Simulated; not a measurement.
```
CELL_PARAMETERS angstrom
3.95952 0.00000 0.00000
-1.97976 3.42905 0.00000
0.00000 0.00000 19.88366
ATOMIC_POSITIONS crystal
Te 0.33333 0.66667 0.26524
Te 0.00000 0.00000 0.59857
Te 0.66667 0.33333 0.93190
Te 0.33333 0.66667 0.06810
Te 0.00000 0.00000 0.40143
Te 0.66667 0.33333 0.73476
Pt 0.66667 0.33333 0.20322
Pt 0.33333 0.66667 0.53655
Pt 0.00000 0.00000 0.86989
Pt 0.00000 0.00000 0.13011
Pt 0.66667 0.33333 0.46345
Pt 0.33333 0.66667 0.79678
```

Space group R-3m.

Level of theory: DFT, PBEsol, PAW with the program's default frozen-core files, scalar-relativistic; relaxation of cell and atoms.

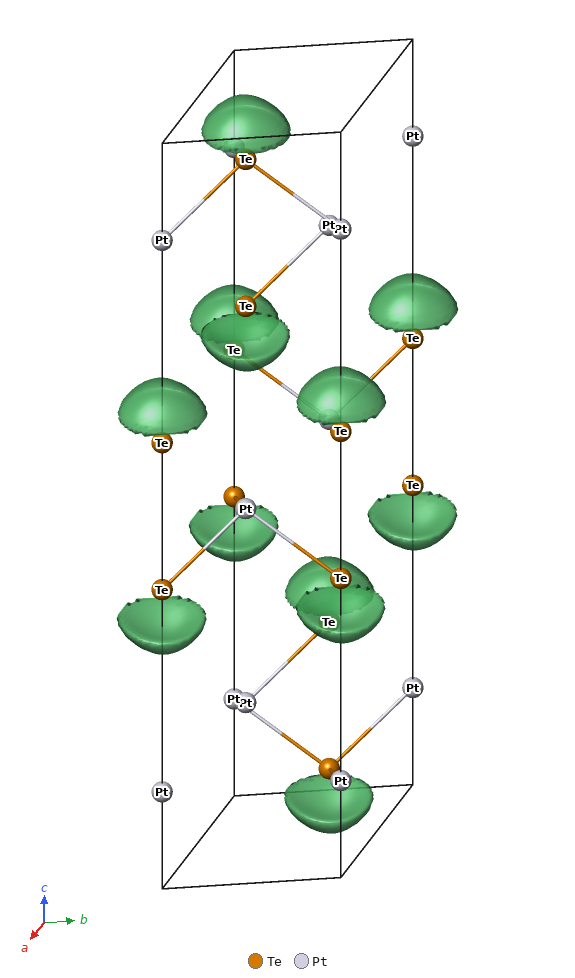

TePt. Isosurface of the electron localisation function at 0.6 (green), seen at an oblique angle. Only the valence region is drawn (cores and ρ < 0.01 e/Å³ removed). Sticks mark near contacts.

In a PAW calculation such maps are meaningful between the atoms, not at the nuclei.

Q: Where are the electrons localised?

A: At this value the surface marks out six regions wrapped around Te (the valence shell of each), counted in one cell of 12 atoms. Any copies at cell faces, edges or corners count once. Profiles from the grid: Te–Pt (2.60 Å): the ELF is about 0.45 at the midpoint.

A run of the PBEsol relaxation behind this (4 atoms in its input) needed 2.2 min (wall time) on one thread of Arm Neoverse V2, with a peak memory of 0.58 GiB. Launch command: `dft run input.yaml --threads 1 --pin off --max-ram 3072MiB --backend cpu --events-out ev --progress --plain --runs-dir out`. The host was shared, and the program was a development build.
